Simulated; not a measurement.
System: Al₃GaN₄, space group P-43m (No. 215).

Structure:
```xyz
8
Lattice="4.3702 0.0000 0.0000 0.0000 4.3702 0.0000 0.0000 0.0000 4.3702" Properties=species:S:1:pos:R:3 pbc="T T T"
Al    2.1851    2.1851    0.0000
Al    2.1851    0.0000    2.1851
Al    0.0000    2.1851    2.1851
Ga    0.0000    0.0000    0.0000
N     3.2553    3.2553    1.1149
N     3.2553    1.1149    3.2553
N     1.1149    3.2553    3.2553
N     1.1149    1.1149    1.1149
```

Computed with an electronic-structure code: proper piezoelectric stress tensor of an insulator from Berry phases at small strains, Voigt columns xx yy zz yz xz xy, Cartesian axes of the cell vectors; plane waves with PAW datasets, Γ-centred k mesh. Level: LDA, no spin polarisation.

- wave cutoff: 420 eV
- k mesh: 6×6×6
- occupations: fixed
- pressure: 0 GPa
- ions: relaxed
- strain amplitude: 0.002

Predict the piezoelectric tensor e in Voigt notation.

The largest components, equal in size at 0.564 C/m², are e14, e25 and e36. Three components exceed 1 % of the largest: e14 = 0.564, e25 = 0.564, e36 = 0.564 C/m².

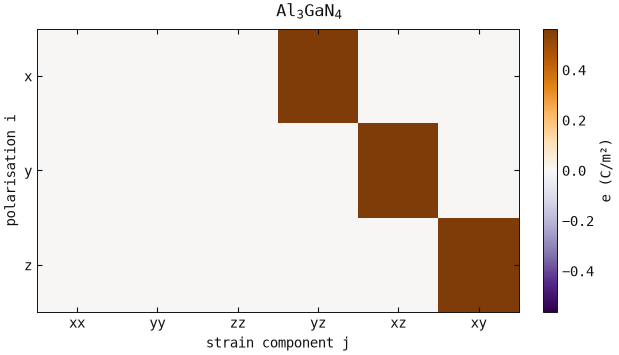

Time and hardware: a run of the LDA elastic-constant calculation behind this (8 atoms in its input) needed 2 min on 2 threads of Intel Xeon at 2.7 GHz, with a peak memory of 0.5 GiB. The host was shared with other jobs. The program was a development build.
